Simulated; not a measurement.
**AlP: single-point calculation**

The run: single-point calculation of AlP (F-43m, 12 atoms in the cell). Method and program: DFT, PBE, plane waves, PAW, no spin polarisation.

The structure derives from an entry of the Crystallography Open Database.

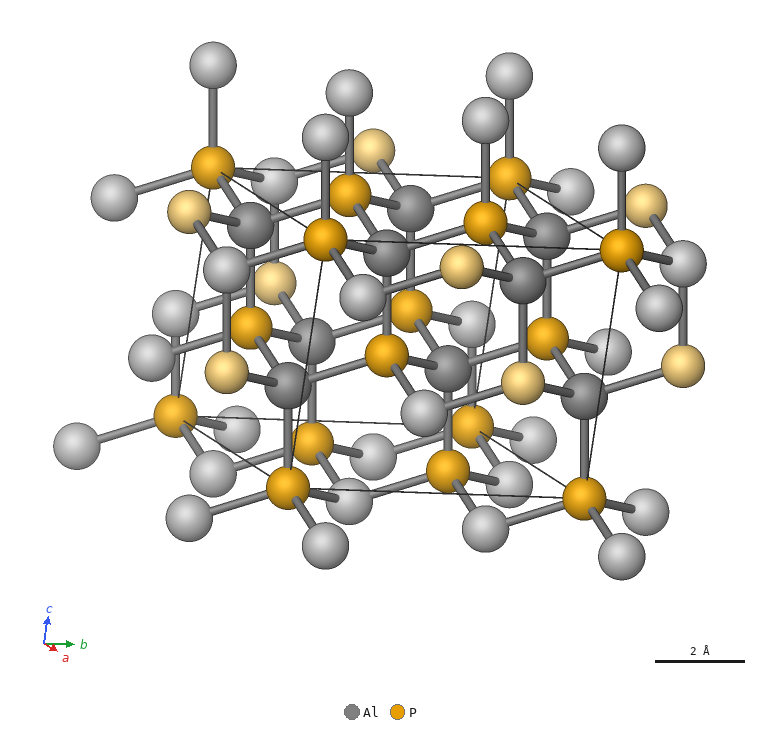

The structure as given in the input (ball-and-stick view of the cell of the calculation, seen slightly off an axis; neighbours outside the cell are drawn fainter). Near neighbours in the crystal (not all of them lie inside the picture): Al has 4 P at 2.39 Å; P has 4 Al at 2.39 Å.

**Results in brief**

| quantity | value |
| --- | --- |
| outcome | converged |
| space group (tolerance 0.01 Å) | F-43m (216) |
| electrons treated | 48 |
| free energy | −7766.6649 eV |
| Fermi energy | 4.793 eV |
| gap on the k-point mesh | 1.63 eV |
| pressure | −0.03 GPa |
| largest force (length of the vector) | under 0.001 eV/Å |
| hardware | 2 threads of Arm Neoverse V2, 24 GiB of memory available, shared host |
| wall time | 12 s (CPU time 24 s) |
| peak memory | 0.62 GiB |

**Notes**

Settings chosen away from the usual ones: scf.occupations.width removed; scf.occupations.method set to tetrahedron_uncorrected (from gaussian).

**Input**
```yaml
crystal:
  lattice:
    - [-5.5083261628, -2.7541630814, -2.7541630814]
    - [-2.7541630814, -5.5083261628, 2.7541630814]
    - [-5.5083261628, 2.7541630814, 2.7541630814]
  atoms:
    - { symbol: Al, position: [0.5416666667, 0.6666666667, 0.375] }
    - { symbol: Al, position: [0.2083333333, 0.3333333333, 0.375] }
    - { symbol: Al, position: [0.875, 0.0, 0.375] }
    - { symbol: Al, position: [0.7083333333, 0.3333333333, 0.875] }
    - { symbol: Al, position: [0.375, 0.0, 0.875] }
    - { symbol: Al, position: [0.0416666667, 0.6666666667, 0.875] }
    - { symbol: P, position: [0.3333333333, 0.3333333333, 0.0] }
    - { symbol: P, position: [1.0, 0.0, 0.0] }
    - { symbol: P, position: [0.6666666667, 0.6666666667, 0.0] }
    - { symbol: P, position: [0.5, 1.0, 0.5] }
    - { symbol: P, position: [0.1666666667, 0.6666666667, 0.5] }
    - { symbol: P, position: [0.8333333333, 0.3333333333, 0.5] }
basis:
  ecutwfc: 420
kpoints:
  mp_grid: { grid: [6, 6, 4] }
hamiltonian:
  xc: pbe
scf:
  occupations: { method: tetrahedron_uncorrected }
output:
  forces: true
  eigenvalues: true
  stress: true
```

Run as:
```bash
dft run input.yaml --threads 2 --pin off --max-ram 5120MiB --backend cpu --events-out ev --progress --plain --runs-dir out
```

**Log**
```
Engine: dft, aarch64-unknown-linux-gnu
Pseudopotentials: kind: paw
Pseudopotential: Al, paw, valence charge 3, recommended cutoff 420 eV (normal), Al.paw
Pseudopotential: P, paw, valence charge 5, recommended cutoff 420 eV (normal), P.paw
Functional definition: PBE
  parameter kappa = 0.804
  parameter beta = 0.06672455060314922
  exchange = pbe_x(kappa = kappa, mu = beta*pi^2/3)
  correlation = pbe_c(beta = beta)
Crystal: 12 atoms, lattice volume = 250.698 Å³
Basis set: ecut = 420 eV, 4925 PW (Γ), exchange–correlation on 96×96×96 points (8 copies of the dense FFT grid, shifted against one another)
Bands: 36, of which v1, the nominal top of the filled ones, is band 24 counted from 1 (23 counted from 0)
Symmetry: 12 space group operations
Space group: F-43m (ITA 216), of the structure as read, at distance tolerance 6.3e-5 Å
k-points: 47 of 144 (time reversal used)
Non-local potential: Al, projectors of the file, l = 0: 2, l = 1: 2, l = 2: 1
Non-local potential: P, projectors of the file, l = 0: 2, l = 1: 2, l = 2: 2
PAW form: soft (Blöchl's): semilocal exchange-correlation on the pseudo side does not see the compensation charge
PAW one-centre angular grid: Al, 110 points (default); XC on 64 Gauss nodes
PAW one-centre angular grid: P, 110 points (default); XC on 64 Gauss nodes
Initial density: superposition of atomic densities (neutral atoms: chi_scale 0, normalization atom), corrected by the library's trained network
Initial wavefunctions: pseudopotential atomic-orbital guess
Functional: x = pbe(κ = 0.804, μ = 0.2195149727645171), c = pbe(β = 0.06672455060314922)
SCF iter   1: F=—  HF=-7766.664603 eV  |F-HF|=—  |Δ(HF+E_count)|=         —  Δρ=1.40e-3  dr2=8.71e-3  ethr=1.77e-3  ⟨swp⟩=8.9  Hψ=10160  notcnv=0  defer=35
preconditioner: auto → Resta (q_TF=auto, 2.071 Å⁻¹)  ε∞=4.8  [insulator: Δε(μ)=1.616 eV  Ē_g=8.377 eV  n_scr=38 (ndim 8)  ℏωp=16.2 eV  f_vac=0.000  ε∞_Penn≈4.8]
SCF iter   2: F=—  HF=-7766.664546 eV  |F-HF|=—  |Δ(HF+E_count)|=   5.62e-5  Δρ=6.46e-4  dr2=1.70e-3  ethr=1.81e-5  ⟨swp⟩=3.0  Hψ=3672  notcnv=0  defer=250
SCF iter   3: F=—  HF=-7766.664631 eV  |F-HF|=—  |Δ(HF+E_count)|=   8.41e-5  Δρ=1.74e-4  dr2=1.06e-4  ethr=3.54e-6  ⟨swp⟩=2.7  Hψ=2752  notcnv=0  defer=250
SCF iter   4: F=—  HF=-7766.664700 eV  |F-HF|=—  |Δ(HF+E_count)|=   6.98e-5  Δρ=3.25e-5  dr2=3.26e-6  ethr=2.20e-7  ⟨swp⟩=3.1  Hψ=2983  notcnv=0  defer=250
SCF iter   5: F=—  HF=-7766.664898 eV  |F-HF|=—  |Δ(HF+E_count)|=   1.98e-4  Δρ=7.39e-6  dr2=1.11e-7  ethr=6.78e-9  ⟨swp⟩=3.6  Hψ=3248  notcnv=0  defer=250
SCF iter   6: F=-7766.664898 eV  HF=-7766.664898 eV  |F-HF|=1.31e-9  |Δ(HF+E_count)|=   1.92e-7  Δρ=9.10e-7  dr2=3.10e-9  ethr=2.08e-10  ⟨swp⟩=9.2  Hψ=7562  notcnv=0
SCF 1 converged in 6 iterations: F = -7766.664898 eV  dr2 = 3.10e-9
  greatest PAW one-centre occupation: 0.780 electrons in one spin orbital (limit 2), on the P atom at site 11 (counted from 0), in its partial waves of l = 0
SCF converged after 6 iterations
Free energy (F): -7766.664898 eV
Harris-Foulkes:  -7766.664898 eV  (|F-HF|=1.31e-9)
Internal energy: -7766.664898 eV  (E = F + TS)
E sigma→0 (E₀):  -7766.664898 eV
Fermi energy:    4.792664 eV
--- Per-component energies (eV) ---
  E_band       = 19.927821
  E_kinetic    = 558.565726
  E_local      = -504.891170  (includes V_loc(G=0)·N_el)
  E_nonlocal   = 266.571841
  E_hartree    = 152.795674
  E_xc         = -607.490569
  E_vxc        = -538.102055  (∫ρ·V_xc dr)
  E_paw        = -6221.014016  (= ΣΔE_a)
  E_vpaw       = -67.808852  (= ΣTr[D̂ρ^β])
  E_aug_tail   = 0.000006  (compensation charges beyond the density's cutoff)
  E_ewald      = -1411.202391
  E_smearing   = -0.000000  (= −TS)
  E_closure    = -0.000000  (closes the sum)
  Σ components = -7766.664898   (vs F -7766.664898, Δ=0.00e0)
--- Forces (eV/Å), atoms counted from 1 ---
  atom   1  Al     0.00023290    -0.00012133    -0.00012133
  atom   2  Al     0.00023290    -0.00012133    -0.00012133
  atom   3  Al     0.00023290    -0.00012133    -0.00012133
  atom   4  Al     0.00023290    -0.00012133    -0.00012133
  atom   5  Al     0.00023290    -0.00012133    -0.00012133
  atom   6  Al     0.00023290    -0.00012133    -0.00012133
  atom   7  P     -0.00023279     0.00012109     0.00012109
  atom   8  P     -0.00023279     0.00012109     0.00012109
  atom   9  P     -0.00023279     0.00012109     0.00012109
  atom  10  P     -0.00023279     0.00012109     0.00012109
  atom  11  P     -0.00023279     0.00012109     0.00012109
  atom  12  P     -0.00023279     0.00012109     0.00012109
  max |Σ_I F_I| component: 1.49e-6 eV/Å
--- Stress (GPa, compression-positive) ---
       -0.028984       0.000094       0.000094
        0.000094      -0.029160      -0.000923
        0.000094      -0.000923      -0.029160
  P = ⅓ Tr σ = -0.0291 GPa (-0.291 kbar)
--- Band table (eV; the first three rows and the last of 47) ---
  k-point 0: bands = ["-6.5575", "-4.9445", "-4.4675", "-4.4675", "-4.4667", "-4.4667", "-0.6138", "-0.1101", "-0.1101", "-0.0249", "-0.0249", "1.3767", "1.3767", "1.7547", "1.7547", "2.8745", "2.8745", "3.3654", "3.3654", "4.0469", "4.0469", "4.7926", "4.7926", "4.7927", "7.5122", "7.6332", "7.6332", "7.8754", "8.8314", "8.8314", "9.3191", "9.3191", "9.3191", "9.6011", "9.6011", "9.7042"]
  k-point 1: bands = ["-6.3905", "-5.2955", "-4.4674", "-4.4674", "-4.4668", "-4.4668", "-0.0987", "-0.0987", "-0.0387", "-0.0387", "0.0727", "1.4238", "1.4238", "1.6866", "1.6866", "2.9578", "2.9578", "3.3004", "3.3004", "3.5794", "4.1307", "4.1308", "4.6486", "4.6487", "7.6468", "7.7507", "7.7507", "8.3507", "8.5199", "8.5199", "9.5946", "9.5947", "9.7351", "9.7351", "9.7803", "10.0693"]
  k-point 2: bands = ["-5.9215", "-5.9215", "-4.4671", "-4.4671", "-4.4671", "-4.4671", "-0.0699", "-0.0699", "-0.0699", "-0.0699", "1.5457", "1.5457", "1.5457", "1.5457", "1.6695", "1.6695", "3.1373", "3.1373", "3.1373", "3.1373", "4.3615", "4.3615", "4.3615", "4.3615", "8.0165", "8.0165", "8.0733", "8.0733", "8.0733", "8.0733", "9.9022", "9.9022", "9.9023", "9.9023", "10.6400", "10.6400"]
  k-point 46: bands = ["-5.5666", "-5.5066", "-5.1887", "-5.1612", "-4.3625", "-4.3004", "-0.2455", "-0.1054", "0.0526", "0.8521", "0.8670", "1.0933", "1.6902", "1.8477", "2.6989", "2.8121", "2.8650", "3.2459", "3.2830", "3.2997", "3.4396", "3.9652", "4.2349", "4.3007", "7.1777", "7.7146", "7.9450", "8.2173", "8.5224", "8.6766", "8.7783", "8.8110", "9.4408", "9.5968", "9.7588", "9.8008"]
```
